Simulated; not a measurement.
Structure data:

```
CELL_PARAMETERS angstrom
2.92884 0.00000 0.00000
0.00000 2.89391 0.00000
-0.29288 0.00000 18.04254
ATOMIC_POSITIONS crystal
Cr 0.79530 0.75000 0.95300
Cr 0.74530 0.25000 0.45300
Cr 0.25470 0.75000 0.54700
Cr 0.20470 0.25000 0.04700
Cr 0.76781 0.75000 0.67812
Cr 0.71781 0.25000 0.17812
Cr 0.28219 0.75000 0.82188
Cr 0.23219 0.25000 0.32188
B 0.72737 0.75000 0.27368
B 0.77737 0.25000 0.77368
B 0.22263 0.75000 0.22632
B 0.27263 0.25000 0.72632
B 0.70770 0.75000 0.07704
B 0.75770 0.25000 0.57704
B 0.24230 0.75000 0.42296
B 0.29230 0.25000 0.92296
B 0.73690 0.75000 0.36903
B 0.78690 0.25000 0.86903
B 0.21310 0.75000 0.13097
B 0.26310 0.25000 0.63097
```

Q: Give a crystallographic description of this input.

A: Composition: Cr$_{2}$B$_{3}$. It belongs to space group P2_1/m (No. 11) and has a primitive monoclinic lattice. The cell has 20 atoms, namely 8 Cr, 12 B. By contacts within bonding range, the coordination numbers are Cr 7 to 12 (mean 10.0) and B 9. Some metal-metal contacts may not be counted.

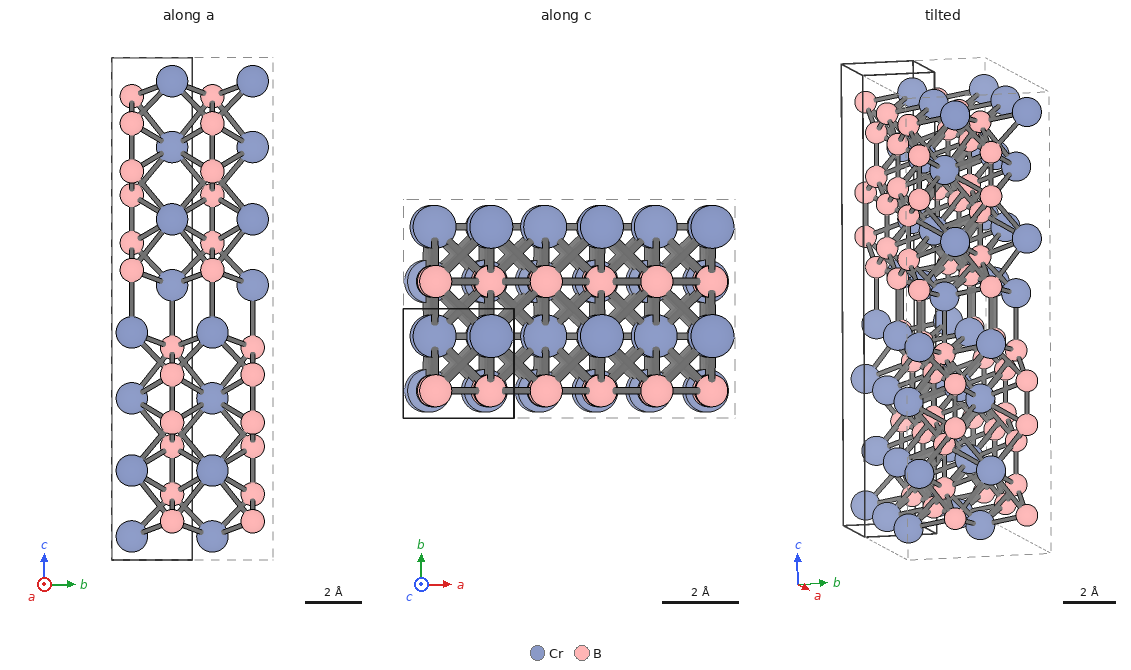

A ball-and-stick rendering, viewed along the a axis, along the c axis and slightly off an axis. A block of 3×2×1 cells is shown, with one conventional unit cell in solid outline. Colours: chromium light blue, boron pink.

The structure was taken from a structure as deposited in the Crystallography Open Database. The cell was then strained or its atoms displaced on purpose. An electronic-structure calculation with the program was run on it.

At this level of theory the cell isn't at rest (force components up to 0.8 eV/Å), so its distances can differ from those at equilibrium, the more so the softer the solid.

Cost: the PBEsol single point behind this (20 atoms in its input) took 60 s on 2 threads of Arm Neoverse V1, with a peak memory of 1.5 GiB. The command was `dft run input.yaml --threads 2 --pin off --max-ram 5120MiB --backend cpu --events-out ev --progress --plain --runs-dir out`. The host was shared, and the program was a development build.
